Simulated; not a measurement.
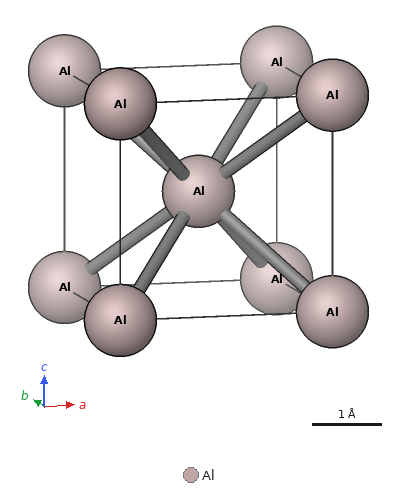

**Figure 1.** The structure as given in the input (ball-and-stick view of the cell of the calculation, seen slightly off an axis). Near neighbours in the crystal (not all of them lie inside the picture): Al has 8 Al at 2.76 Å.

# Run report: Al, single-point calculation

The run: single-point calculation of Al (Im-3m, 2 atoms in the cell). Method and program: DFT r2SCAN, scalar-relativistic, plane waves, PAW, no spin polarisation.

The structure derives from a Materials Project entry. It belongs to a series of runs on one base structure; here: the relaxed cell repeated 2 times.

Input file:
```yaml
crystal:
  lattice:
    - [0.0, -3.1887371512, 0.0]
    - [-3.1887371512, 0.0, 0.0]
    - [0.0, 0.0, -3.1887371512]
  atoms:
    - { symbol: Al, position: [0.5, 0.5, 0.5] }
    - { symbol: Al, position: [0.0, 0.0, 0.0] }
basis:
  ecutwfc: 500
kpoints:
  mp_grid: { grid: [10, 10, 10] }
hamiltonian:
  xc: r2scan
scf:
  occupations: { method: gaussian, width: 0.15 }
output:
  forces: true
  stress: true
  eigenvalues: true
  write_density: true
  write_potential: true
  elf: true
  volumetric_format: npy
```

Run as:
```bash
dft run input.yaml --threads 1 --pin off --max-ram 2560MiB --backend cpu --events-out ev --progress --plain --runs-dir out
```

What the program printed:
```
Engine: dft, x86_64-unknown-linux-gnu
Pseudopotentials: kind: paw
Pseudopotential: Al, paw, valence charge 3, recommended cutoff 500 eV (meta_gga), Al.paw
Functional definition: r2SCAN
  parameter k0 = 0.174
  parameter k1 = 0.065
  parameter a1 = 4.9479
  exchange = r2scan_x(k0 = k0, k1 = k1, a1 = a1)
  correlation = r2scan_c
Crystal: 2 atoms, lattice volume = 32.423 Å³
Basis set: ecut = 500 eV, 799 PW (Γ), exchange–correlation on 96×96×96 points (64 copies of the dense FFT grid, shifted against one another)
Bands: 7, of which v1, the nominal top of the filled ones, is band 3 counted from 1 (2 counted from 0)
Symmetry: 96 space group operations
Space group: Im-3m (ITA 229), of the structure as read, at distance tolerance 3.2e-5 Å
k-points: 56 of 1000
Non-local potential: Al, projectors of the file, l = 0: 2, l = 1: 2, l = 2: 1
PAW form: soft (Blöchl's): semilocal exchange-correlation on the pseudo side does not see the compensation charge
PAW frozen core: Al, regenerated for the run's functional (the file was generated under x = pbe(κ = 0.804, μ = 0.2195149727645171), c = pbe(β = 0.06672455060314922))
PAW one-centre angular grid: Al, 302 points (default); XC on 160 Gauss nodes
Initial density: superposition of atomic densities (neutral atoms: chi_scale 0, normalization atom), corrected by the library's trained network
Initial wavefunctions: pseudopotential atomic-orbital guess
Functional: x = r2scan, c = r2scan; τ floored in thin density (d = 2e-4 eV/Å³)
SCF iter   1: F=—  HF=-1080.577689 eV  |F-HF|=—  |Δ(HF+E_count)|=         —  Δρ=4.00e-3  dr2=5.81e-3  dr2_τ=8.51e-3  ethr=1.77e-3  ⟨swp⟩=5.1  Hψ=3154  notcnv=0
preconditioner: auto → none  [metal: Δε(μ)=0.074 eV  Ē_g=9.545 eV  σ=0.150 eV  W_gap=0.27  n_scr=6 (ndim 8)  ℏωp=16.0 eV  f_vac=0.000  D(μ)=1.40/eV (n_scr^D=18)  sad-step TF]
SCF iter   2: F=—  HF=-1080.591475 eV  |F-HF|=—  |Δ(HF+E_count)|=   1.38e-2  Δρ=3.51e-3  dr2=4.47e-3  dr2_τ=1.00e-5  ethr=9.69e-5  ⟨swp⟩=2.2  Hψ=1021  notcnv=0  defer=3
SCF iter   3: F=—  HF=-1080.590273 eV  |F-HF|=—  |Δ(HF+E_count)|=   1.20e-3  Δρ=3.51e-4  dr2=2.87e-5  dr2_τ=2.20e-6  ethr=7.44e-5  ⟨swp⟩=1.0  Hψ=377  notcnv=0  defer=3
SCF iter   4: F=—  HF=-1080.590275 eV  |F-HF|=—  |Δ(HF+E_count)|=   1.97e-6  Δρ=1.53e-4  dr2=6.71e-6  dr2_τ=2.69e-7  ethr=4.78e-7  ⟨swp⟩=2.0  Hψ=543  notcnv=0  defer=3
SCF iter   5: F=—  HF=-1080.590272 eV  |F-HF|=—  |Δ(HF+E_count)|=   2.94e-6  Δρ=3.52e-5  dr2=3.93e-7  dr2_τ=4.70e-10  ethr=1.12e-7  ⟨swp⟩=2.1  Hψ=554  notcnv=0  defer=3
SCF iter   6: F=-1080.590272 eV  HF=-1080.590272 eV  |F-HF|=1.22e-9  |Δ(HF+E_count)|=   2.98e-9  Δρ=1.09e-5  dr2=3.85e-8  dr2_τ=4.87e-11  ethr=1.67e-9  ⟨swp⟩=7.3  Hψ=2118  notcnv=0
SCF 1 converged in 6 iterations: F = -1080.590272 eV  dr2 = 3.85e-8
  greatest PAW one-centre occupation: 0.450 electrons in one spin orbital (limit 2), on the Al atom at site 1 (counted from 0), in its partial waves of l = 0
SCF converged after 6 iterations
Free energy (F): -1080.590272 eV
Harris-Foulkes:  -1080.590272 eV  (|F-HF|=1.22e-9)
Internal energy: -1080.574774 eV  (E = F + TS)
E sigma→0 (E₀):  -1080.582523 eV
Entropy (-TS):   -0.015499 eV (-7.749 meV/atom)
Fermi energy:    8.201615 eV
--- Per-component energies (eV) ---
  E_band       = 20.528409
  E_kinetic    = 46.342451
  E_local      = 21.198618  (includes V_loc(G=0)·N_el)
  E_nonlocal   = 19.458851
  E_hartree    = 0.164744
  E_xc         = -73.544919
  E_vxc        = -62.504671  (∫ρ·V_xc dr)
  E_paw        = -946.168400  (= ΣΔE_a)
  E_vpaw       = -6.783373  (= ΣTr[D̂ρ^β])
  E_aug_tail   = -0.000001  (compensation charges beyond the density's cutoff)
  E_vtau       = 2.487011  (kinetic-family band-sum trace: ∫τ·v_τ [+ j·A + Jᵃ·Aᵃ] dr)
  E_ewald      = -147.905902
  E_core_change = -0.120216  (= ΣΔE_core)
  E_smearing   = -0.015499  (= −TS)
  E_closure    = 0.000000  (closes the sum)
  Σ components = -1080.590272   (vs F -1080.590272, Δ=0.00e0)
--- Forces (eV/Å), atoms counted from 1 ---
  atom   1  Al    -0.00000000     0.00000000     0.00000000
  atom   2  Al    -0.00000000     0.00000000    -0.00000000
  max |Σ_I F_I| component: 5.01e-31 eV/Å
--- Stress (GPa, compression-positive) ---
        0.068558       0.000000       0.000000
        0.000000       0.068558       0.000000
        0.000000       0.000000       0.068558
  P = ⅓ Tr σ = 0.0686 GPa (0.686 kbar)
--- Band table (eV; the first three rows and the last of 56) ---
  k-point 0: bands = ["-3.8132", "10.2090", "10.2090", "10.2090", "11.1105", "11.1105", "14.8786"]
  k-point 1: bands = ["-3.6585", "8.1257", "10.3443", "10.3443", "11.2666", "12.7986", "15.6646"]
  k-point 2: bands = ["-3.1954", "5.7497", "10.7503", "10.7503", "11.7345", "13.9337", "18.0634"]
  k-point 55: bands = ["6.9914", "6.9914", "6.9914", "6.9914", "6.9914", "6.9914", "9.0701"]
```

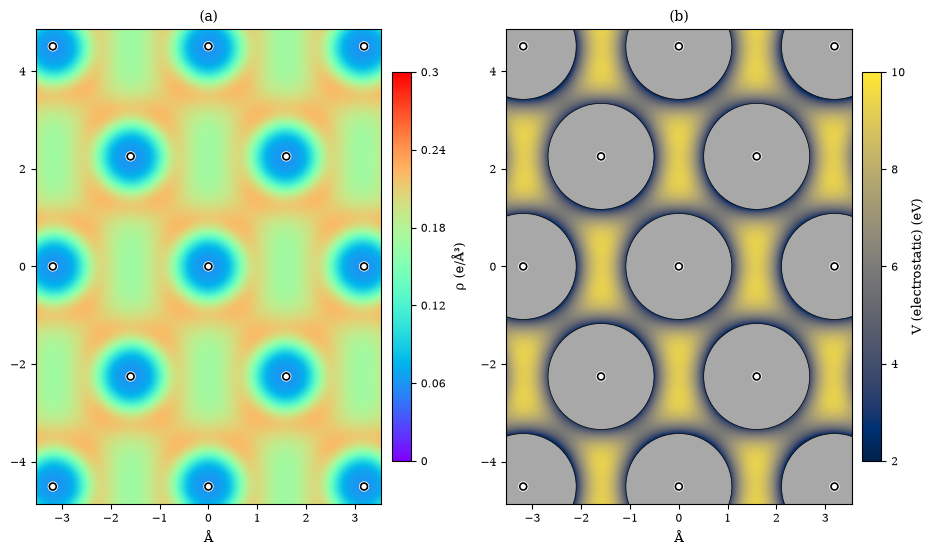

**Figure 2.** (a) valence pseudo-density; (b) electrostatic potential energy of an electron on the (110) plane of the conventional cell. Circles mark the nuclei in the plane (Al). Grey discs, where drawn, cover atomic cores. The section cuts through Al sites. Al–Al (2.76 Å): the density is about 0.21 e/Å³ at the midpoint. Away from the nuclei the density in this plane falls to 0.17 e/Å³ at its lowest. Outside the cores the potential energy rises away from the atoms and is highest about 1.7 Å from the nearest atoms; outside the discs it spans about 7 eV, and its zero is arbitrary. The fields are those of the smooth PAW valence density.

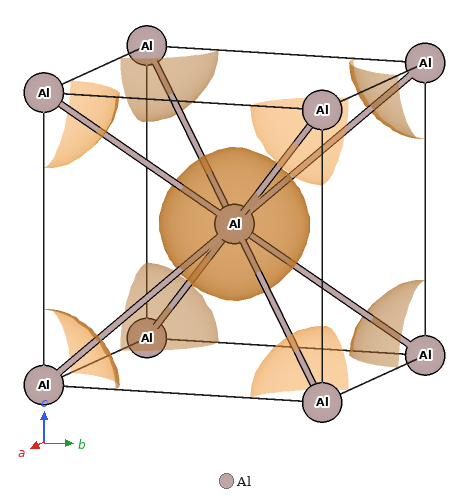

**Figure 3.** Isosurface of the ELF at 0.4 (orange), seen slightly off an axis. Core shells and regions of very low density are left out. Sticks mark near contacts. The outline is the cell set on symmetry axes. Values along some short contacts: Al–Al (2.76 Å): the ELF peaks at about 0.65 between the atoms.

Summary:

```csv
quantity,value
outcome,converged
space group (tolerance 0.01 Å),Im-3m (229)
electrons treated,6
free energy,−1080.5903 eV
Fermi energy,8.202 eV
gap on the k-point mesh,none (metallic)
pressure,0.07 GPa
largest force (length of the vector),under 0.001 eV/Å
hardware,"1 thread of Oxide Virtual Turin-like (Zen 5), 32 GiB of memory available, shared host"
wall time,2.2 s
peak memory,0.38 GiB
```
